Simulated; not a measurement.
Given this structure:

```yaml
crystal:
  lattice:
    - [4.20831, 0.00000, 0.00000]
    - [0.00000, 7.28756, 0.00000]
    - [-0.27603, 0.00000, 6.89798]
  atoms:
    - { symbol: In, position: [0.50000, 0.16667, 0.49990] }
    - { symbol: In, position: [0.50000, 0.83333, 0.99990] }
    - { symbol: P, position: [0.50000, 0.16667, 0.12510] }
    - { symbol: P, position: [0.50000, 0.83333, 0.62510] }
    - { symbol: In, position: [0.00000, 0.66667, 0.49990] }
    - { symbol: In, position: [0.00000, 0.33333, 0.99990] }
    - { symbol: P, position: [0.00000, 0.66667, 0.12510] }
    - { symbol: P, position: [0.00000, 0.33333, 0.62510] }
```

Question: Give a crystallographic description of this input.

Answer: The solid is InP. Its lattice is base-centred monoclinic, its space group Cc (No. 9). Counting shared atoms by their share gives 4 In, 4 P, or 8 atoms. The polyhedra are InP4 tetrahedra; they share corners. Each In atom has four P in a tetrahedral arrangement at 2.55 to 2.61 Å around it. Each P is bonded to four In in a tetrahedral arrangement at 2.55 to 2.61 Å. The bonds build a three-dimensional framework.

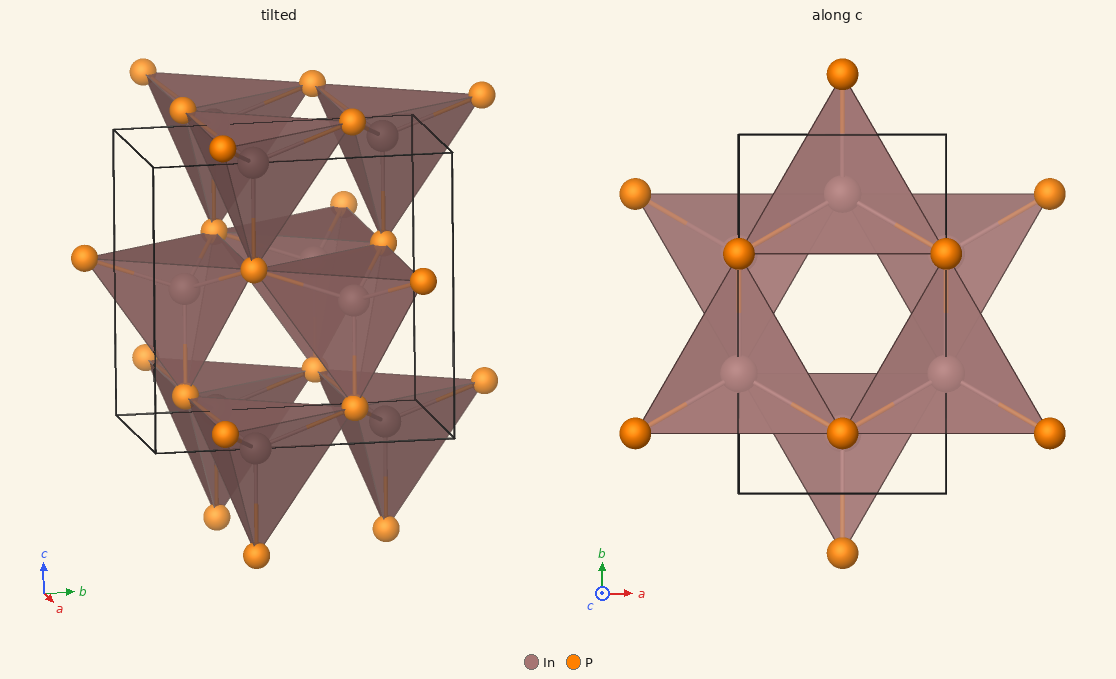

Crystal structure, polyhedral style, seen slightly off an axis and along the c axis. Atoms at the boundary of the conventional unit cell (the box) are drawn once for each face, edge or corner they touch. A few atoms beyond the faces are included. Colours: indium brown, phosphorus orange.

The model was built from a structure listed in the Materials Project. The cell was then strained or its atoms displaced on purpose. The program was used for an electronic-structure calculation on it.

The PBE single point behind this (4 atoms in its input) took 36 s of wall time on one thread of Arm Neoverse V2, with a peak memory of 0.5 GiB. Command: `dft run input.yaml --threads 1 --pin off --max-ram 2560MiB --backend cpu --events-out ev --progress --plain --runs-dir out`. The host was shared, so the time is rough. The program was a development build.
